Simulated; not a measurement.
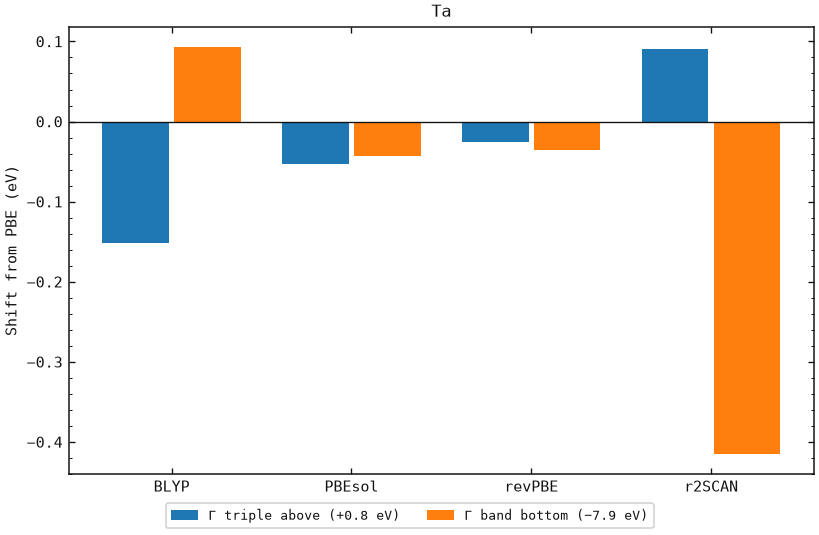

Levels near the Fermi level of bcc Ta, space group Im-3m (No. 229), 1 atom in the primitive cell (cubic a = 3.303 Å), a metal, by five methods on one cell, as shifts from PBE. Each level is counted from the Fermi level of its run and named by k point, degeneracy (spin aside) and side; the legend gives its PBE energy; the band bottom is the lowest valence level above the core-like shells.

> Which method departs most from PBE, and how?

r2SCAN: it moves Γ triple above by +0.09 eV and Γ band bottom by −0.42 eV. At these levels the other methods stay within 0.15 eV of PBE.

> How does the occupied bandwidth compare?

The Fermi level lies 7.77 eV (BLYP), 7.86 eV (PBE), 7.91 eV (PBEsol), 7.90 eV (revPBE) and 8.28 eV (r2SCAN) above the band bottom.

```csv
method,Γ triple above (eV),Γ band bottom (eV)
BLYP,0.62,−7.77
PBE,0.77,−7.86
PBEsol,0.72,−7.91
revPBE,0.75,−7.90
r2SCAN,0.86,−8.28
```

Settings. BLYP: all-electron LAPW, 11×11×11 k mesh, Fermi-Dirac smearing of 0.05 eV. PBE: all-electron LAPW, 11×11×11 k mesh, Gaussian smearing of 0.021 eV. PBEsol: all-electron LAPW, 11×11×11 k mesh, Fermi-Dirac smearing of 0.05 eV. revPBE: all-electron LAPW, 11×11×11 k mesh, Fermi-Dirac smearing of 0.05 eV. r2SCAN: all-electron LAPW, 11×11×11 k mesh, Fermi-Dirac smearing of 0.05 eV. No run carries moments or holds spin-orbit coupling.

Spin-orbit coupling is left out, which matters for Ta. The k mesh is thin for a metal, so its Fermi level is uncertain. The meshes or smearings differ, which moves the Fermi levels.

Wall time of the runs: PBE single point, 6.4 s; BLYP band structure, 6.7 s; PBEsol band structure, 9.2 s; revPBE band structure, 23 s; r2SCAN band structure, 31 s. They ran on one thread of various Arm Neoverse and Intel Xeon processors. Launch command: `dft run input.yaml --threads 1 --pin off --max-ram 3072MiB --backend cpu --events-out ev --progress --plain --runs-dir out`. Each time covers all that its run computed. The hosts were shared with other jobs. The program was a development build.
